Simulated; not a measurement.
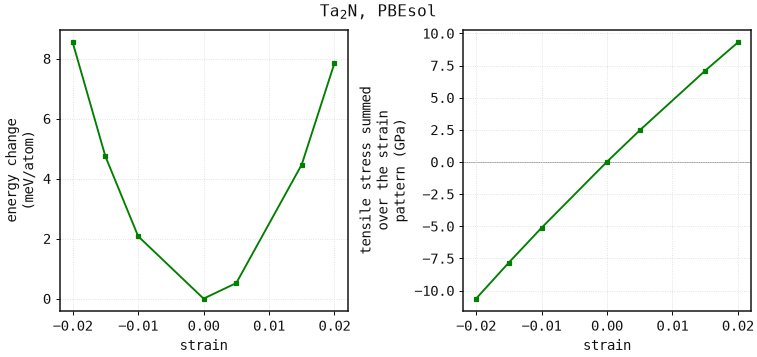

The picture above shows the energy change and tensile stress summed over the strain pattern against strain for Ta₂N, space group P-3m1 (No. 164).

Structure:
```xyz
3
Lattice="3.0786 0.0000 0.0000 -1.5393 2.6662 0.0000 0.0000 0.0000 4.8233" Properties=species:S:1:pos:R:3 pbc="T T T"
Ta    1.5393    0.8887    3.5994
Ta    0.0000    1.7774    1.2239
N     0.0000    0.0000    0.0000
```

Computed with an electronic-structure code: homogeneous strain of a crystal along one Voigt pattern with engineering shear, fractional coordinates fixed, by plane-wave density functional theory with PAW datasets, free energies less that of the undisturbed cell; scalar-relativistic. Level: PBEsol, no spin polarisation.

- wave cutoff: 420 eV
- k mesh: 18×18×10
- occupations: Gaussian
- smearing width: 0.15 eV
- k shift: (0, 0, 0) (mesh steps)
- start: relaxed
- strain pattern: (0, 1, 0, 0, 0, 0) (xx yy zz yz xz xy with engineering shear)

Is the given structure stable along this path?

Yes: the energy rises on both sides of the starting structure, which is therefore a minimum along this path.

What does the tensile stress summed over the strain pattern do across the range?

It rises from −10.6 GPa at strain −0.020 to 9.3 GPa at 0.020, and changes sign near 0.000.

Which elastic constant follows from the slope of the stress, and how large is it?

The slope of stress against strain at the start, which at zero pressure is the clamped-ion constant C22, is 496 GPa.

What does the calculation give for the second derivative of tensile stress?

−3420 GPa.

Keep in mind: no spin polarisation, a magnetic state may lie lower.

Timing: 7 of the runs behind this (PBEsol single point; inputs of 3 atoms) needed 3.1 to 56 s of wall time each (median 41 s), on 1 to 2 threads of Intel Xeon 6975P-C (Granite Rapids) or Intel Xeon Platinum 8259CL (Skylake/Cascade Lake). Launch command of the longest: `dft run input.yaml --threads 1 --pin off --max-ram 2560MiB --backend cpu --events-out ev --progress --plain --runs-dir out`. The hosts were shared, so the times are rough. The program was a development build.
